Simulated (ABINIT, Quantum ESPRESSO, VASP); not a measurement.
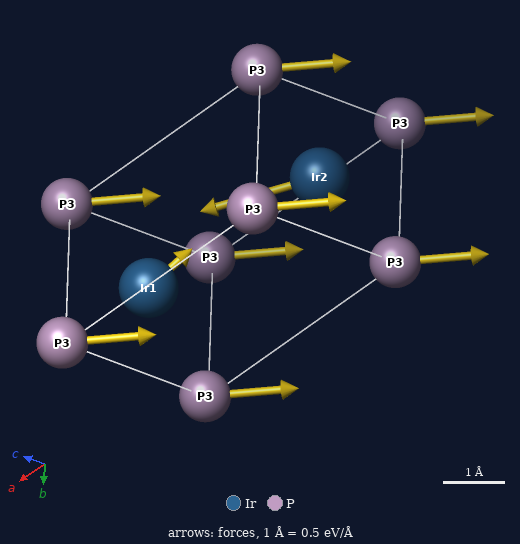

PIr₂ (3 atoms) with its atoms moved off their places at random, by some hundredths of an ångström. The arrows are the forces from Quantum ESPRESSO (SSSP 1.3 efficiency). The parent cell is a structure as deposited in the Crystallography Open Database.

```
Ir P
1.0
     0.00000    2.76750    2.76750
     2.76750    0.00000    2.76750
     2.76750    2.76750    0.00000
Ir P
2 1
Direct
  0.74930 0.74818 0.75971
  0.23767 0.25206 0.25920
  0.00720 0.99090 0.01268
```

The same cell was run in three programs or potential sets. Alike in all runs: functional PBE; k mesh 8 × 8 × 8 on the run's cell of 3 atoms; occupations fermi-dirac, width 0.05 eV; no spin polarisation; no spin-orbit coupling. The table gives the size of the force on each atom, with the net force on the cell removed.

```tsv
program	force on Ir1 (eV/Å)	force on Ir2 (eV/Å)	force on P3 (eV/Å)
Quantum ESPRESSO (SSSP 1.3 efficiency)	0.256	0.802	0.586
VASP (PBE potentials, release 64 Ir, P)	0.254	0.814	0.602
ABINIT (JTH PAW PBE v2.0)	?	?	?
```

Question: What does ABINIT (JTH PAW PBE v2.0) give?

Answer: 0.249 eV/Å on Ir1, 0.810 eV/Å on Ir2 and 0.599 eV/Å on P3. The medians of the other rows are 0.255, 0.808, 0.594 eV/Å.

Question: How well do the programs agree?

Answer: The force on Ir2, the largest, spans 0.802 to 0.814 eV/Å. Against the median force vectors, the rows deviate by 0.005 eV/Å rms as a rule, and Quantum ESPRESSO (SSSP 1.3 efficiency) most, by 0.010 eV/Å. With one functional throughout, the spread comes from potentials, basis sets and numerical settings. Deviations count direction as well as size.

Wall-clock times with 3 atoms in the input: PBE single point in Quantum ESPRESSO, 3.7 min on one thread of Arm Neoverse V2. The hosts were shared with other jobs, which can slow a run. The version of Quantum ESPRESSO was 7.5.
